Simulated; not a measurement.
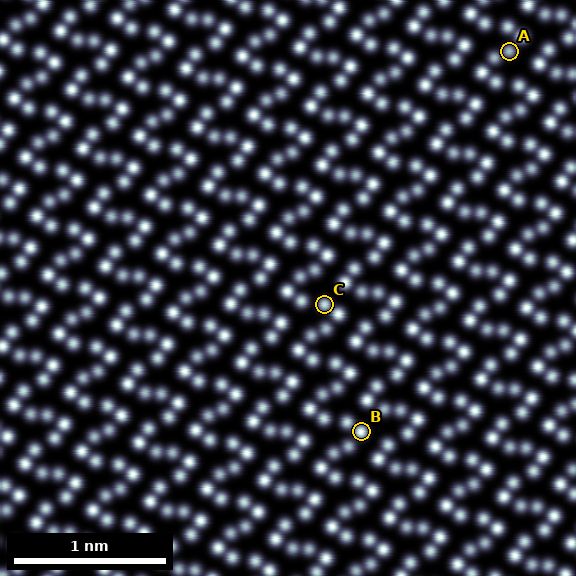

Dark-field STEM-like image of CeSbRh (Pnma, No. 62) along [110]. Simulated incoherent Z contrast: every atom adds Z^1.7 spread by a probe of 0.68 Å full width; channelling and multiple scattering are left out. The display is stretched by a gamma of 0.8; percentages refer to the linear signal. A slight drift was added. Structure used: coordinates from a relaxation with DFT, PAW plane waves, r2scan.

```cif
data_structure
_symmetry_space_group_name_H-M 'P 1'
_symmetry_Int_Tables_number 1
_cell_length_a 7.3778
_cell_length_b 4.6935
_cell_length_c 7.6866
_cell_angle_alpha 90.000
_cell_angle_beta 90.000
_cell_angle_gamma 90.000
_cell_volume 266.17
loop_
_atom_site_label
_atom_site_type_symbol
_atom_site_fract_x
_atom_site_fract_y
_atom_site_fract_z
_atom_site_occupancy
Ce1 Ce 0.01628 0.25000 0.69781 1
Ce2 Ce 0.48372 0.75000 0.19781 1
Ce3 Ce 0.51628 0.25000 0.80219 1
Ce4 Ce 0.98372 0.75000 0.30219 1
Rh1 Rh 0.28343 0.25000 0.43193 1
Rh2 Rh 0.21657 0.75000 0.93193 1
Rh3 Rh 0.78343 0.25000 0.06807 1
Rh4 Rh 0.71657 0.75000 0.56807 1
Sb1 Sb 0.18540 0.25000 0.09511 1
Sb2 Sb 0.31460 0.75000 0.59511 1
Sb3 Sb 0.68540 0.25000 0.40489 1
Sb4 Sb 0.81460 0.75000 0.90489 1
```

Q: Which atoms make up the marked columns?

A: Rh (1 Rh per 8.74 Å along the beam; about 65 % of the brightest peak). B: Ce (1 Ce per 8.74 Å along the beam; the brightest kind). C: Sb (1 Sb per 8.74 Å along the beam; about 80 % of the brightest peak). Brightness is counted from the darkest point of the image.

Cost: the run behind this (12 atoms in its input) took 10 min on 2 threads of Intel Xeon Platinum 8259CL (Skylake/Cascade Lake). The command was `dft run input.yaml --threads 2 --pin off --max-ram 3584MiB --backend cpu --events-out ev --progress --plain --runs-dir out`. The host was shared with other jobs. The program was a development build.
